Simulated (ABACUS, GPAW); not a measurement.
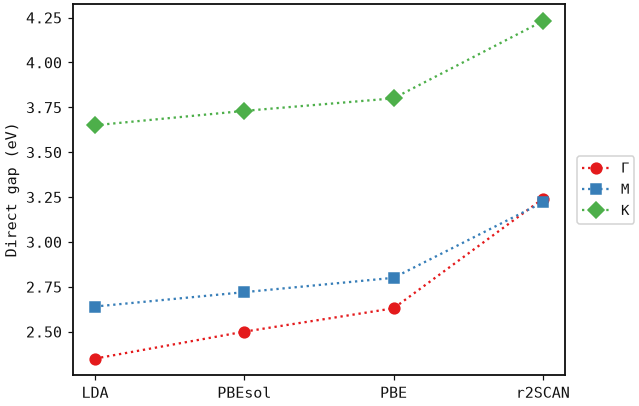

Direct gap at each named k point, by several methods on one cell of CdI2-type CdI$_{2}$, space group P-3m1, 3 atoms in the cell; a = 4.244 Å, c = 6.859 Å (hexagonal axes). All runs are without spin-orbit coupling and carry no moments. The smallest gap is indirect or lies off these points.

```
method  program  Γ (eV)  M (eV)  K (eV)
   LDA   ABACUS    2.35    2.64    3.65
PBEsol   ABACUS    2.50    2.72    3.73
   PBE   ABACUS    2.63    2.80    3.80
r2SCAN     GPAW    3.24    3.22    4.23
```

**Estimate the TB-mBJ values. It was run as: TB-mBJ, GPAW PAW data sets for LDA (gpaw-data 1.2.1), 6×6×4 k mesh, 600 eV cutoff, Fermi-Dirac smearing of 0.05 eV (GPAW 26.7.0).**

A meta-GGA of this kind opens the gap over the LDA and GGA values shown, the highest of which is 2.63 eV (PBE) at Γ. TB-mBJ gives 3.79 eV at Γ, 3.68 eV at M and 4.59 eV at K, which is +1.16 eV from PBE at Γ.

**How do the methods rank at Γ?**

From low to high: LDA 2.35, PBEsol 2.50, PBE 2.63, r2SCAN 3.24, TB-mBJ 3.79 eV.

Settings. LDA: PseudoDojo NC SR 0.4.1 LDA standard, 6×6×3 k mesh, 1401 eV cutoff, Fermi-Dirac smearing of 0.05 eV (ABACUS). PBEsol: GBRV ultrasoft 1.5 PBE, 6×6×3 k mesh, 544 eV cutoff, Fermi-Dirac smearing of 0.05 eV (ABACUS 3.10.1). PBE: PseudoDojo NC SR 0.5 PBE stringent, 6×6×3 k mesh, 1646 eV cutoff, Fermi-Dirac smearing of 0.05 eV (ABACUS 3.10.1). r2SCAN: GPAW PAW data sets (gpaw-data 1.2.1), 6×6×3 k mesh, 600 eV cutoff, Fermi-Dirac smearing of 0.05 eV (GPAW).

These are five of the 9 methods that were run on this cell. The runs come from different programs and meshes, which adds differences of its own. Spin-orbit coupling is left out, which matters for I. LDA, GGA and most meta-GGA functionals understate gaps. r2SCAN and TB-mBJ: the PAW data sets were made with another functional. PBEsol: the potentials were made for another functional. TB-mBJ: this is a model potential built to give gaps, with no total energy. Over all k points computed the smallest gap is 2.24 eV in LDA (mesh alone), 2.33 eV in PBEsol (mesh alone), 2.43 eV in PBE (mesh alone), 2.85 eV in r2SCAN and 3.37 eV in TB-mBJ (mesh alone), and a mesh with an odd division can miss a smaller one.

Wall-clock times with 3 atoms in the input: TB-mBJ single point in GPAW, 52 s on one thread; r2SCAN band structure in GPAW, 3 min on one thread. They ran on various AMD EPYC and Intel Xeon processors. The times give a sense of scale, and aren't a controlled comparison. The hosts were shared with other jobs, which can slow a run.
